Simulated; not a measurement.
Cell and atoms:

```
Nb Rh
1.0
     2.86302    0.00000    0.00000
     0.00000    2.86302    0.00000
     0.00000    0.00000    3.87359
Nb Rh
1 1
Direct
  0.00000 0.00000 0.00000
  0.50000 0.50000 0.50000
```

> What does this file describe?

The material is NbRh. The symmetry is that of P4/mmm (No. 123), on a primitive tetragonal lattice. Its structure type: CuAu (L1₀) type. Content of the cell: 1 Nb, 1 Rh (Z = 1). Nb is linked to eight Rh and four Nb in a cuboctahedral arrangement (2.80 Å to Rh, 2.86 Å to Nb). Rh sits among eight Nb and four Rh in a cuboctahedral arrangement (2.80 Å to Nb, 2.86 Å to Rh). The bonds build a three-dimensional framework.

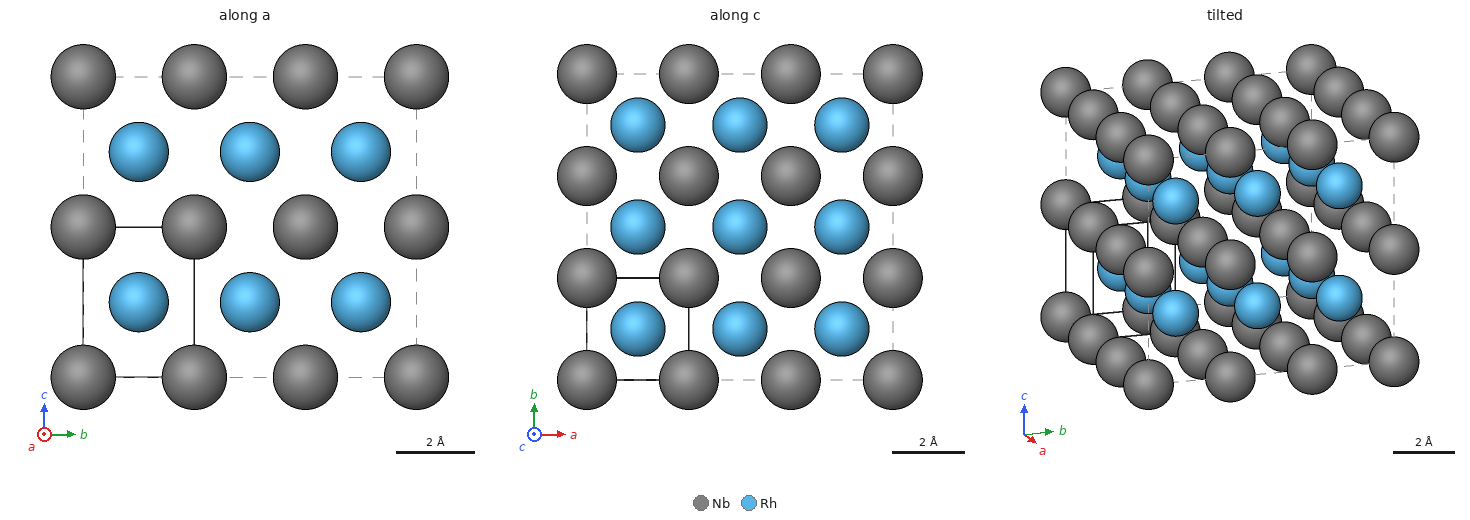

Spheres-only representation of a periodic structure, projected along the a axis, along the c axis and slightly off an axis. The structure is repeated 3×3×2 times; solid lines mark one conventional unit cell. Colours: niobium grey, rhodium blue.

The initial geometry was a structure based on an entry of the Crystallography Open Database. Earlier steps of the study may have refined or changed the cell and positions. It went into a calculation with the program.

Time and hardware: a run of the PBE single point behind this (2 atoms in its input) took 3.4 s (wall time) on one thread of Intel Xeon Platinum 8488C (Sapphire Rapids), with a peak memory of 0.42 GiB. The host was shared, and the program was a development build.
